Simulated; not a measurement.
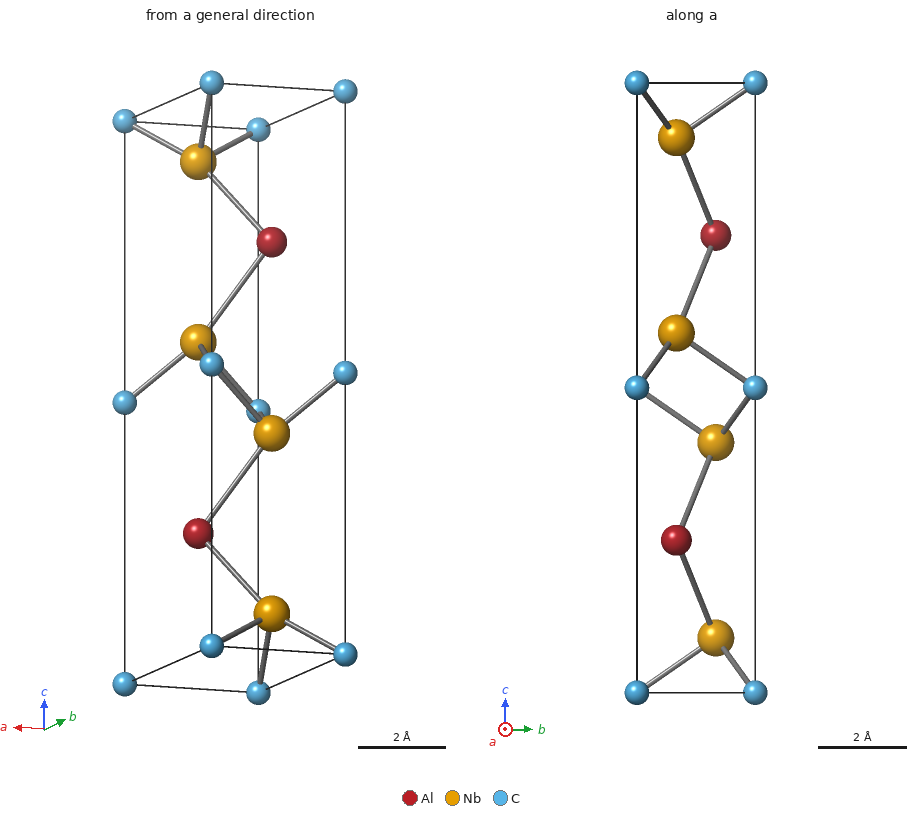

Crystal structure, ball-and-stick style, seen from a general direction and along the a axis. The lines enclose the conventional unit cell; boundary atoms appear with their images.

Sticks mark Al–Nb up to 3.30 Å, C–Nb up to 2.76 Å (cut-off distances).

Question: What is the formula unit?

Answer: Nb$_{2}$AlC. The cell holds 4 Nb, 2 Al, 2 C, counting shared atoms by their share.

Question: To which lattice type does it belong?

Answer: Primitive hexagonal.

Question: How do the bonded atoms link up through the crystal?

Answer: The bonds build a three-dimensional framework.

Starting structure: a structure listed in the Materials Project. Earlier steps of the study, as a rule a relaxation of our own, may have changed the cell and positions, so they can lie some per cent off the listed ones. It went into a calculation with the program.

At this level of theory the run's own cell isn't at rest (stretched, at -6 GPa), so its distances can differ from those at equilibrium, the more so the softer the solid.

Time and hardware: the PBEsol single point behind this (8 atoms in its input) needed 2.9 s of wall time on 2 threads of AMD EPYC 9R45 (Zen 5), with a peak memory of 0.56 GiB. The host was shared, so the time is rough. The program was a development build.
